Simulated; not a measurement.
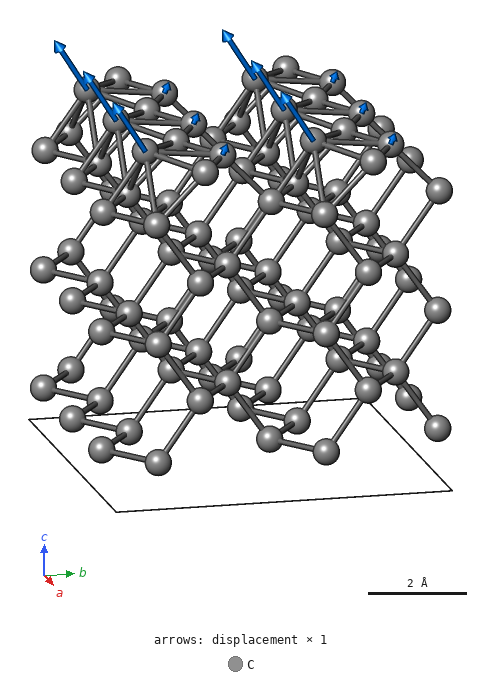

A constrained relaxation of a slab of composition C (cut from the Fd-3m phase). The starting structure is drawn; blue arrows show the displacements, at their true length.

Style: ball-and-stick. Shown: the 3 × 2 repeat of the cell, outlined in the plane, without the vacuum, slightly off an axis.

Case: C put at a hollow C-C-C site. The slab is the (1 1 0) face of C with C on it. 6 atoms are held fixed.

Computed with an electronic-structure code, DFT PBEsol, scalar-relativistic, plane waves, PAW. Settings: plane-wave cutoff 420 eV; k-point mesh 11 × 8 × 1; occupations gaussian; smearing width 0.05 eV; collinear spin; dipole correction; atoms relaxed in a fixed cell; force threshold 0.03 eV/Å; at most 70 steps.

Describe the change and its energy.

After 11 accepted moves (12 points after the start) the energy has fallen by 7.846 eV per cell of the calculation. The largest force component left free by the constraints goes from 8.3 to 0.0078 eV/Å. The line search rejected the trial step at point 8 of the run, counted from 0. A C atom moves most: 1.31 Å at 32° to the normal (+c side). The cell stays as it was. Among the contacts that change: C–C 1.646 → 2.649 Å, C–C 1.763 → 2.755 Å, C–C 1.521 → 2.386 Å, C–C 1.591 → 2.263 Å. New near contacts form, among them: C–C (1.93 → 1.53 Å). Near contacts open, among them: C–C (1.52 → 2.39 Å), C–C (1.59 → 2.26 Å), C–C (1.65 → 2.65 Å), C–C (1.76 → 2.75 Å). Bond angles that change, for instance: C–C–C 123.3° → 108.2°, C–C–C 100.0° → 110.6°, C–C–C 113.8° → 109.4°. The program noted that the starting moments weren't kept. The run may lie on a higher electronic state than the lowest, so the end point isn't shown to be the ground-state structure.

Limits of the set-up: the periodic images lie only 2.5 Å apart, so the values are limited by the cell's size.

Run time: the PBEsol relaxation behind this (13 atoms in its input) took 28 min of wall time on one thread of Arm Neoverse V2, with a peak memory of 1.2 GiB. Launch command: `dft run input.yaml --threads 1 --pin off --max-ram 2560MiB --backend cpu --events-out ev --progress --plain --runs-dir out`. The host was shared with other jobs. The program was a development build.
